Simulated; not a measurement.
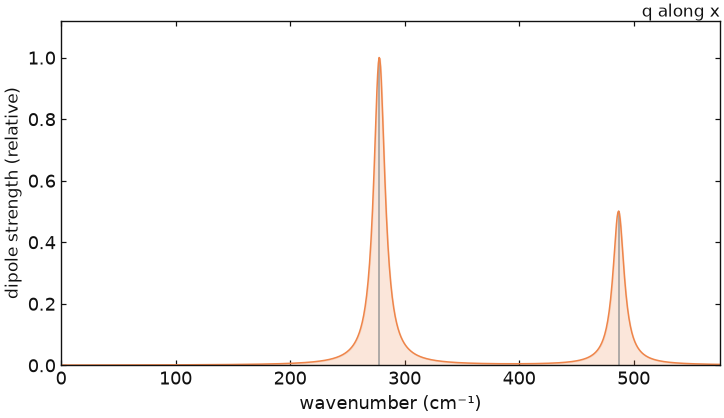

Plotted: polar optical modes, transverse and longitudinal, approaching the zone centre along x for CaF₂, space group Fm-3m (No. 225). Lines are broadened by Lorentzians of 12 cm⁻¹ full width; the spectrum is scaled to its strongest line.

Starting cell:
```xyz
3
Lattice="0.0000 2.6726 2.6726 2.6726 0.0000 2.6726 2.6726 2.6726 0.0000" Properties=species:S:1:pos:R:3 pbc="T T T"
Ca    0.0000    0.0000    0.0000
F     1.3363    1.3363    1.3363
F     4.0089    4.0089    4.0089
```

Method: optical phonons of an insulator on the approach to the zone centre along x, y and z with the field of polar modes, imaginary frequencies are negative; plane waves with PAW datasets. Level: PBEsol, no spin polarisation.

- wave cutoff: 420 eV
- k mesh: 8×8×8
- occupations: fixed
- pressure: 4 GPa

Which of the stronger lines are transverse and which longitudinal?

The transverse (TO, twofold) lines lie at 277.9 and the longitudinal (LO) ones at 486.8 cm⁻¹, the same along x, y and z by the cubic symmetry.

A run of the PBEsol phonon calculation behind this took 31 s of wall time on one thread of Intel Xeon Platinum 8259CL (Skylake/Cascade Lake), with a peak memory of 0.58 GiB. The host was shared with other jobs. The program was a development build.
